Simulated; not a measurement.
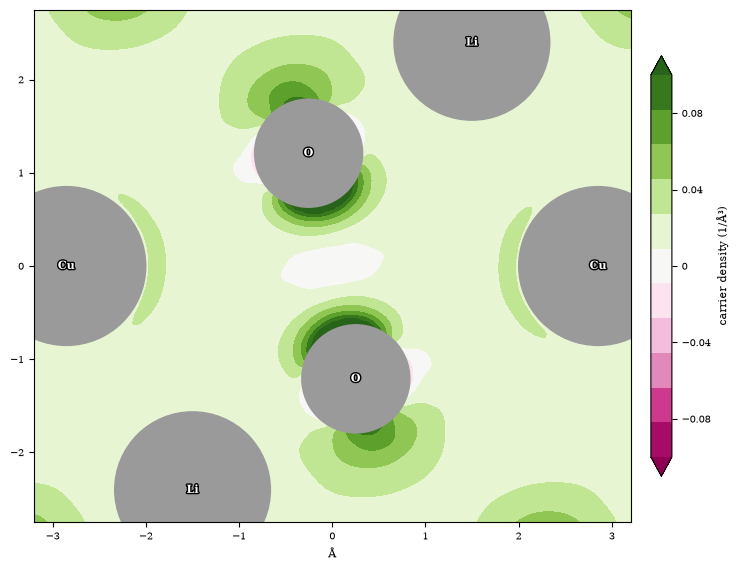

*LiCuO₂. Where the extra electron sits when 0.1 electron is added to the 4-atom cell of the calculation (uniform compensating background, atoms fixed); the change of density for each carrier, counted positive where the carrier is: a map on the (010) plane of the conventional cell, with grey discs over the atomic cores. Cores are masked to 0.8 Å (Li), 0.9 Å (Cu) and 0.6 Å (O).*

Space group C2/m; not relaxed (largest force 0.5 eV/Å); the calculation finds a residual pressure of about 7 GPa at this fixed cell. Effective Hubbard U: 4.0 eV on Cu d. The cell comes from a database of computed structures, not from a measurement.

Theory: DFT PBE+U, scalar-relativistic, plane waves, PAW.

In a PAW calculation such maps are meaningful between the atoms, not at the nuclei.

Where does the doped charge go?

Answer. Summed over atomic cells sized by the Bader volumes, the added electron divides as O about 70 %, Cu about 30 % and Li little; these cells fill 10 % (Li), 25 % (Cu) and 65 % (O) of the volume, so no element is strongly preferred.
- Over the whole cell, outside the cores, it is densest at the edge of the masked core of O.
- The counter-flow of charge adds up to under 0.1 e for each carrier.
- These are shares of the net change, screening included; the states that take the carrier can be more concentrated.

Cost: two timed runs behind this (inputs of 4 atoms) took 1.8 min of wall time each, on one thread of Arm Neoverse N1. Launch command: `dft run input.yaml --threads 1 --pin off --max-ram 2560MiB --backend cpu --events-out ev --progress --plain --runs-dir out`. The hosts were shared, and the program was a development build.
